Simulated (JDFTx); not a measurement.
# SnP (Fm-3m) in JDFTx: equation of state

Aim: energy against volume of SnP in PBE, for its equilibrium volume and stiffness.

Program: JDFTx 1.7.0 (patched build). These are calculated values, not measurements. Logs are shortened: lines on timing, memory, paths and dates and some standing lists are left out, and cuts for length are marked. The log counts tension as positive stress, the text compression.

**1. The structure**

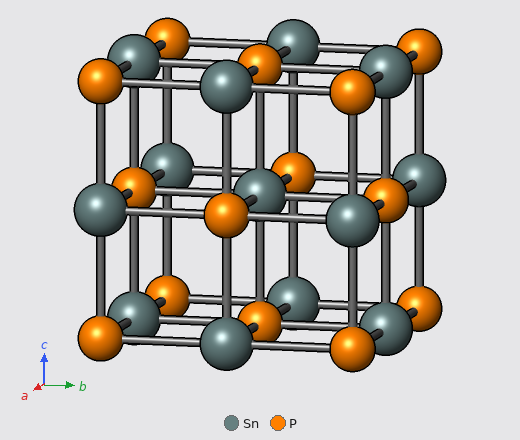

The structure, seen slightly off an axis (tin teal, phosphorus orange).

The cell comes from a database or a generator and needn't be the stable form of this composition.

**2. Equation of state, PBE, 20.18 Å³/atom (volume scaled by 0.94)**

The input, SnP.in:

```
lattice \
    0.0000000000     5.1449669812     5.1449669812 \
    5.1449669812     0.0000000000     5.1449669812 \
    5.1449669812     5.1449669812     0.0000000000
coords-type Lattice
ion Sn     0.5000000000     0.5000000000     0.5000000000 1
ion P      0.0000000000     0.0000000000     0.0000000000 1

ion-species pseudo/Sn.upf
ion-species pseudo/P.upf
elec-cutoff 36
elec-ex-corr gga-PBE
kpoint-folding 8 8 8
elec-smearing Fermi 0.0018374661
elec-n-bands 15
electronic-SCF nIterations 100 energyDiffThreshold 1e-08
electronic-minimize nIterations 30 energyDiffThreshold 1e-7
forces-output-coords Cartesian

dump-name run.$VAR
dump End Ecomponents EigStats BandEigs Kpoints Forces Stress
```

Potentials or basis: PseudoDojo-SR-PBE-0.5-standard.

The run is started by

```
jdftx -c 1 -i SnP.in -o SnP.out
```

Standard output:

```text
*************** JDFTx 1.7.0 (patched build) ***************

[... 9 lines left out ...]
---------- Initializing the Grid ----------
R =
[            0      5.14497      5.14497  ]
[      5.14497            0      5.14497  ]
[      5.14497      5.14497            0  ]
unit cell volume = 272.382
G =
[  -0.610615   0.610615   0.610615  ]
[   0.610615  -0.610615   0.610615  ]
[   0.610615   0.610615  -0.610615  ]
Minimum fftbox size, Smin = [  40  40  40  ]
Chosen fftbox size, S = [  40  40  40  ]

---------- Exchange Correlation functional ----------
Initalized PBE GGA exchange.
Initalized PBE GGA correlation.

---------- Setting up pseudopotentials ----------
Width of ionic core gaussian charges (only for fluid interactions / plotting) set to 0

Reading pseudopotential file 'pseudo/Sn.upf':
  'Sn' pseudopotential, 'PBE' functional
  Generated using ONCVPSP code by D. R. Hamann
  14 valence electrons, 3 orbitals, 6 projectors, 1001 radial grid points, with lMax = 2
    4D    l: 2   occupation: 10.0   eigenvalue: -0.949566
    5S    l: 0   occupation:  2.0   eigenvalue: -0.387678
    5P    l: 1   occupation:  2.0   eigenvalue: -0.135764
  Core radius for overlap checks: 2.33 bohrs.

Reading pseudopotential file 'pseudo/P.upf':
  'P' pseudopotential, 'PBE' functional
  Generated using ONCVPSP code by D. R. Hamann
  5 valence electrons, 2 orbitals, 6 projectors, 1001 radial grid points, with lMax = 2
    3S    l: 0   occupation:  2.0   eigenvalue: -0.513364
    3P    l: 1   occupation:  3.0   eigenvalue: -0.202372
  Core radius for overlap checks: 1.66 bohrs.

Initialized 2 species with 2 total atoms.

Folded 1 k-points by 8x8x8 to 512 k-points.

---------- Setting up k-points, bands, fillings ----------
Reduced to 29 k-points under symmetry.
Computing the number of bands and number of electrons
Calculating initial fillings.
nElectrons:  19.000000   nBands: 15   nStates: 29

----- Setting up reduced wavefunction bases (one per k-point) -----
average nbasis = 2809.904 , ideal nbasis = 2810.124

---------- Setting up ewald sum ----------
Optimum gaussian width for ewald sums = 2.336755 bohr.
Real space sum over 1331 unit cells with max indices [  5  5  5  ]
Reciprocal space sum over 2197 terms with max indices [  6  6  6  ]

---------- Allocating electronic variables ----------
Initializing wave functions:  linear combination of atomic orbitals
Note: number of bands (15) exceeds available atomic orbitals (13)
Sn pseudo-atom occupations:   s ( 2 )  p ( 2 )  d ( 10 )
P pseudo-atom occupations:   s ( 2 )  p ( 3 )
	FillingsUpdate:  mu: +0.446915709  nElectrons: 19.000000
LCAOMinimize: Iter:   0  F: -74.2604932039905066  |grad|_K:  2.722e-03  alpha:  1.000e+00
	FillingsUpdate:  mu: +0.446156958  nElectrons: 19.000000
LCAOMinimize: Iter:   1  F: -74.2725275000199190  |grad|_K:  4.121e-05  alpha:  4.593e-01  linmin: -2.261e-01  cgtest:  9.053e-01
LCAOMinimize: Encountered beta<0, resetting CG.
	FillingsUpdate:  mu: +0.446125393  nElectrons: 19.000000
LCAOMinimize: Iter:   2  F: -74.2725301732981222  |grad|_K:  6.806e-06  alpha:  4.823e-01  linmin: -2.833e-03  cgtest:  7.247e-03
	FillingsUpdate:  mu: +0.446126101  nElectrons: 19.000000
LCAOMinimize: Iter:   3  F: -74.2725303173115492  |grad|_K:  1.821e-07  alpha:  9.518e-01  linmin: -3.588e-03  cgtest: -3.530e-02
	FillingsUpdate:  mu: +0.446126313  nElectrons: 19.000000
LCAOMinimize: Iter:   4  F: -74.2725303174027118  |grad|_K:  5.233e-08  alpha:  8.321e-01  linmin: -2.215e-03  cgtest:  3.392e-02
LCAOMinimize: Converged (|Delta F|<1.000000e-06 for 2 iters).

-------- Electronic minimization -----------
Will mix electronic density at each iteration.
	FillingsUpdate:  mu: +0.446126313  nElectrons: 19.000000
	FillingsUpdate:  mu: +0.423412712  nElectrons: 19.000000
SCF: Cycle:  0   F: -74.326887050156088   dF: -5.436e-02   |Residual|: 3.334e-02   |deigs|: 1.470e-01
	FillingsUpdate:  mu: +0.422293351  nElectrons: 19.000000
SCF: Cycle:  1   F: -74.328316092630899   dF: -1.429e-03   |Residual|: 1.694e-02   |deigs|: 6.063e-03
	FillingsUpdate:  mu: +0.421916447  nElectrons: 19.000000
SCF: Cycle:  2   F: -74.328443969513003   dF: -1.279e-04   |Residual|: 4.206e-03   |deigs|: 1.892e-03
	FillingsUpdate:  mu: +0.421968936  nElectrons: 19.000000
SCF: Cycle:  3   F: -74.328456800697154   dF: -1.283e-05   |Residual|: 8.799e-04   |deigs|: 7.031e-04
	FillingsUpdate:  mu: +0.422009331  nElectrons: 19.000000
SCF: Cycle:  4   F: -74.328458131481256   dF: -1.331e-06   |Residual|: 2.449e-04   |deigs|: 2.402e-04
	FillingsUpdate:  mu: +0.422042472  nElectrons: 19.000000
SCF: Cycle:  5   F: -74.328458765768616   dF: -6.343e-07   |Residual|: 8.467e-05   |deigs|: 6.435e-04
	FillingsUpdate:  mu: +0.422045779  nElectrons: 19.000000
SCF: Cycle:  6   F: -74.328458847060674   dF: -8.129e-08   |Residual|: 3.853e-05   |deigs|: 3.461e-04
	FillingsUpdate:  mu: +0.422045695  nElectrons: 19.000000
SCF: Cycle:  7   F: -74.328458887965695   dF: -4.091e-08   |Residual|: 1.063e-05   |deigs|: 4.564e-04
	FillingsUpdate:  mu: +0.422046336  nElectrons: 19.000000
SCF: Cycle:  8   F: -74.328458896085692   dF: -8.120e-09   |Residual|: 3.427e-06   |deigs|: 3.603e-04
	FillingsUpdate:  mu: +0.422046335  nElectrons: 19.000000
SCF: Cycle:  9   F: -74.328458899531569   dF: -3.446e-09   |Residual|: 1.336e-06   |deigs|: 7.983e-04
SCF: Converged (|Delta E|<1.000000e-08 for 2 iters).

Setting wave functions to eigenvectors of Hamiltonian

# Stress tensor in Cartesian coordinates [Eh/a0^3]:
[ -0.000245213            0            0  ]
[            0 -0.000245213            0  ]
[            0            0 -0.000245213  ]

# Ionic positions in lattice coordinates:
ion Sn   0.500000000000000   0.500000000000000   0.500000000000000 1
ion P   0.000000000000000   0.000000000000000   0.000000000000000 1

# Forces in Cartesian coordinates:
force Sn  -0.000000000000000   0.000000000000000   0.000000000000000 1
force P  -0.000000000000000   0.000000000000000   0.000000000000000 1

# Energy components:
   Eewald =      -56.6484258556834988
       EH =       18.0011528544917816
     Eloc =      -51.2075595807166906
      Enl =      -21.3901753288906846
      Exc =      -24.1531614336731231
 Exc_core =       11.4016808227178856
       KE =       49.6683166499015272
-------------------------------------
     Etot =      -74.3281718718528168
       TS =        0.0002870276787462
-------------------------------------
        F =      -74.3284588995315687

IonicMinimize: Iter:   0  F: -74.328458899531569  |grad|_K:  2.664e-40
IonicMinimize: Converged (|grad|_K<1.000000e-04).

#--- Lowdin population analysis ---
# oxidation-state Sn +0.377
# oxidation-state P -0.305

Dumping 'run.eigStats' ...
	eMin: -0.377412 at state 20 ( [ +0.000000 +0.500000 +0.500000 ] spin 0 )
	HOMO: +0.421493 at state 7 ( [ +0.000000 +0.125000 +0.375000 ] spin 0 )
	mu  : +0.422046
	LUMO: +0.422374 at state 8 ( [ +0.000000 +0.125000 +0.500000 ] spin 0 )
	eMax: +0.862664 at state 18 ( [ +0.000000 +0.375000 +0.500000 ] spin 0 )
	HOMO-LUMO gap: +0.000882
	Optical gap  : +0.063568 at state 16 ( [ +0.000000 +0.250000 -0.250000 ] spin 0 )
Done!
```

It took 43 s on 1 thread of AMD EPYC 7R43 (Zen 3), shared host; peak memory 0.1 GiB.

Results:

- Free energy: -2022.5804 eV
- Pressure: 7.2 GPa
- Band gap on the k mesh: none (metal or under the smearing width)
- Loewdin charges: Sn +0.38; P -0.30 e

**3. Equation of state, PBE, 20.61 Å³/atom (volume scaled by 0.96)**

Changes to SnP.in since step 2:

```diff
@@ -1,5 +1,5 @@
 lattice \
-    0.0000000000     5.1449669812     5.1449669812 \
-    5.1449669812     0.0000000000     5.1449669812 \
-    5.1449669812     5.1449669812     0.0000000000
+    0.0000000000     5.1812003367     5.1812003367 \
+    5.1812003367     0.0000000000     5.1812003367 \
+    5.1812003367     5.1812003367     0.0000000000
 coords-type Lattice
```

Potentials or basis: PseudoDojo-SR-PBE-0.5-standard.

The run is started by

```
jdftx -c 1 -i SnP.in -o SnP.out
```

It took 46 s on 1 thread of AMD EPYC 7R43 (Zen 3), shared host; peak memory 0.09 GiB.

Results (log left out):

```yaml
Free_energy: -2022.6133 eV
Pressure: 5.1 GPa
Band_gap_on_the_k_mesh: none (metal or under the smearing width)
Loewdin_charges: Sn +0.38; P -0.31 e
```

**4. Equation of state, PBE, 21.04 Å³/atom (volume scaled by 0.98)**

Changes to SnP.in since step 3:

```diff
@@ -1,5 +1,5 @@
 lattice \
-    0.0000000000     5.1812003367     5.1812003367 \
-    5.1812003367     0.0000000000     5.1812003367 \
-    5.1812003367     5.1812003367     0.0000000000
+    0.0000000000     5.2169338821     5.2169338821 \
+    5.2169338821     0.0000000000     5.2169338821 \
+    5.2169338821     5.2169338821     0.0000000000
 coords-type Lattice
```

The run is started by

```
jdftx -c 1 -i SnP.in -o SnP.out
```

It took 47 s on 1 thread of AMD EPYC 7R43 (Zen 3), shared host; peak memory 0.09 GiB.

The run converged. Its results:

```
Free energy            : -2022.6353 eV
Pressure               : 3.2 GPa
Band gap on the k mesh : none (metal or under the smearing width)
Loewdin charges        : Sn +0.38; P -0.31 e
```

**5. Equation of state, PBE, 21.47 Å³/atom**

Changes to SnP.in since step 4:

```diff
@@ -1,5 +1,5 @@
 lattice \
-    0.0000000000     5.2169338821     5.2169338821 \
-    5.2169338821     0.0000000000     5.2169338821 \
-    5.2169338821     5.2169338821     0.0000000000
+    0.0000000000     5.2521845046     5.2521845046 \
+    5.2521845046     0.0000000000     5.2521845046 \
+    5.2521845046     5.2521845046     0.0000000000
 coords-type Lattice
```

The run is started by

```
jdftx -c 1 -i SnP.in -o SnP.out
```

It took 64 s on 1 thread of AMD EPYC 7R43 (Zen 3), shared host; peak memory 0.09 GiB.

It converged, with:

* Free energy: -2022.6478 eV
* Pressure: 1.5 GPa
* Band gap on the k mesh: none (metal or under the smearing width)
* Loewdin charges: Sn +0.38; P -0.31 e

**6. Equation of state, PBE, 21.90 Å³/atom (volume scaled by 1.02)**

Changes to SnP.in since step 5:

```diff
@@ -1,5 +1,5 @@
 lattice \
-    0.0000000000     5.2521845046     5.2521845046 \
-    5.2521845046     0.0000000000     5.2521845046 \
-    5.2521845046     5.2521845046     0.0000000000
+    0.0000000000     5.2869681971     5.2869681971 \
+    5.2869681971     0.0000000000     5.2869681971 \
+    5.2869681971     5.2869681971     0.0000000000
 coords-type Lattice
```

Potentials or basis: PseudoDojo-SR-PBE-0.5-standard.

The run is started by

```
jdftx -c 1 -i SnP.in -o SnP.out
```

It took 63 s on 1 thread of AMD EPYC 7R43 (Zen 3), shared host; peak memory 0.11 GiB.

It converged, with:

```
Free energy            : -2022.6519 eV
Pressure               : 0.0 GPa
Band gap on the k mesh : none (metal or under the smearing width)
Loewdin charges        : Sn +0.38; P -0.31 e
```

**7. Equation of state, PBE, 22.33 Å³/atom (volume scaled by 1.04)**

Changes to SnP.in since step 6:

```diff
@@ -1,5 +1,5 @@
 lattice \
-    0.0000000000     5.2869681971     5.2869681971 \
-    5.2869681971     0.0000000000     5.2869681971 \
-    5.2869681971     5.2869681971     0.0000000000
+    0.0000000000     5.3213001214     5.3213001214 \
+    5.3213001214     0.0000000000     5.3213001214 \
+    5.3213001214     5.3213001214     0.0000000000
 coords-type Lattice
```

The run is started by

```
jdftx -c 1 -i SnP.in -o SnP.out
```

Wall time 63 s (1 thread of AMD EPYC 7R43 (Zen 3), shared host); peak memory 0.12 GiB.

The run converged. Its results:

| Quantity | Value |
| --- | --- |
| Free energy | -2022.6486 eV |
| Pressure | -1.2 GPa |
| Band gap on the k mesh | none (metal or under the smearing width) |
| Loewdin charges | Sn +0.38; P -0.32 e |

**8. Equation of state, PBE, 22.76 Å³/atom (volume scaled by 1.06)**

Changes to SnP.in since step 7:

```diff
@@ -1,5 +1,5 @@
 lattice \
-    0.0000000000     5.3213001214     5.3213001214 \
-    5.3213001214     0.0000000000     5.3213001214 \
-    5.3213001214     5.3213001214     0.0000000000
+    0.0000000000     5.3551946666     5.3551946666 \
+    5.3551946666     0.0000000000     5.3551946666 \
+    5.3551946666     5.3551946666     0.0000000000
 coords-type Lattice
```

The run is started by

```
jdftx -c 1 -i SnP.in -o SnP.out
```

Run time: 63 s. Hardware: 1 thread of AMD EPYC 7R43 (Zen 3), shared host; peak memory 0.12 GiB.

It converged, with:

| Quantity | Value |
| --- | --- |
| Free energy | -2022.6388 eV |
| Pressure | -2.4 GPa |
| Band gap on the k mesh | none (metal or under the smearing width) |
| Loewdin charges | Sn +0.38; P -0.32 e |

**9. Equation of state, PBE**

Potentials or basis: PseudoDojo-SR-PBE-0.5-standard.

This step only gathers the single runs of the series.

Results:

```
Equilibrium volume                      : 21.91 Å³/atom
Bulk modulus                            : 70 GPa
Pressure derivative of the bulk modulus : 5.6
```

Energy against volume, from the lowest point:
```
volume (Å³/atom)  energy (meV/atom)
          20.181              35.73
          20.611              19.29
          21.040               8.28
          21.470               2.04
          21.899               0.00
          22.328               1.62
          22.758               6.52
```

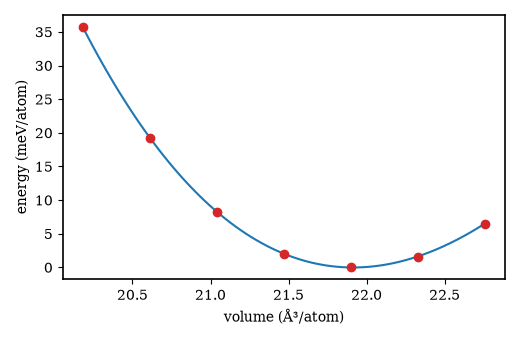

E(V) and its fit.

PBE usually gives volumes a little too large and moduli too small. Zero-point motion and thermal expansion aren't in these numbers.
